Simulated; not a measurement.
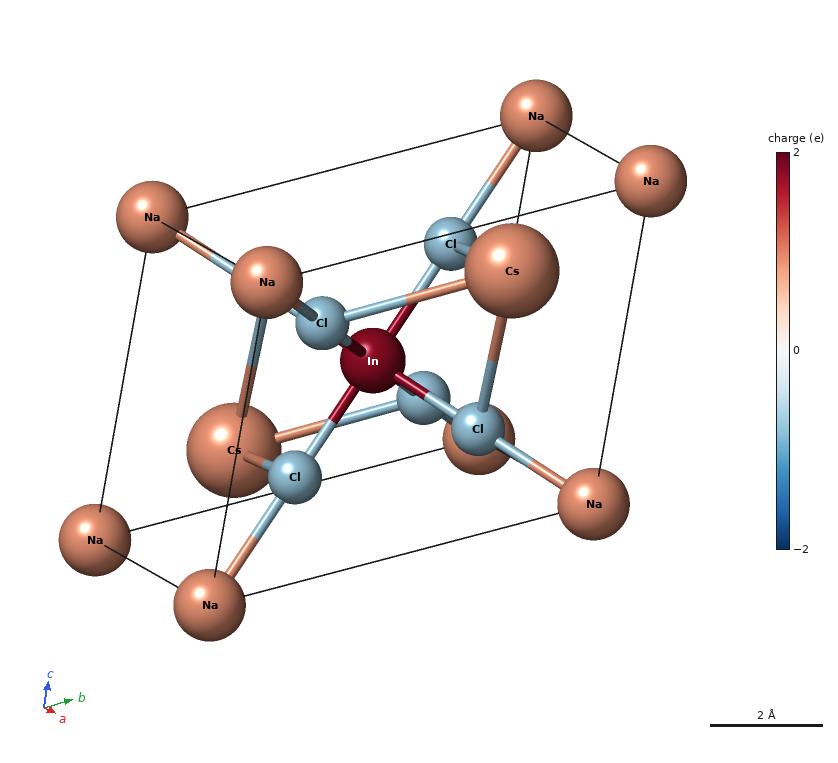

View slightly off an axis, drawn as a ball-and-stick model. One simulation cell is framed, with atoms on its boundary repeated. The atoms of this Cs2NaInCl6 cell are coloured by their Bader charge.

The calculation used DFT, PAW plane waves, HSE06, with a kinetic-energy cutoff of 420 eV, Brillouin-zone sampling on a 2×2×2 mesh, Fermi-Dirac smearing of 0.1 eV, no spin polarisation.

Describe the charge distribution among the elements.

Most positive: In; most negative: Cl. Charges: about Cs +0.9 e; Na +0.9 e; In +1.8 e; Cl -0.7 e.

Shown is a structure as deposited in the Crystallography Open Database, scaled to 101.5 % of the listed volume, as it stood before any relaxation. It was run through an electronic-structure code as a DFT input.

The run behind this (10 atoms in its input) took 74 s (wall time) on 2 threads (processor not recorded). The program was a development build.
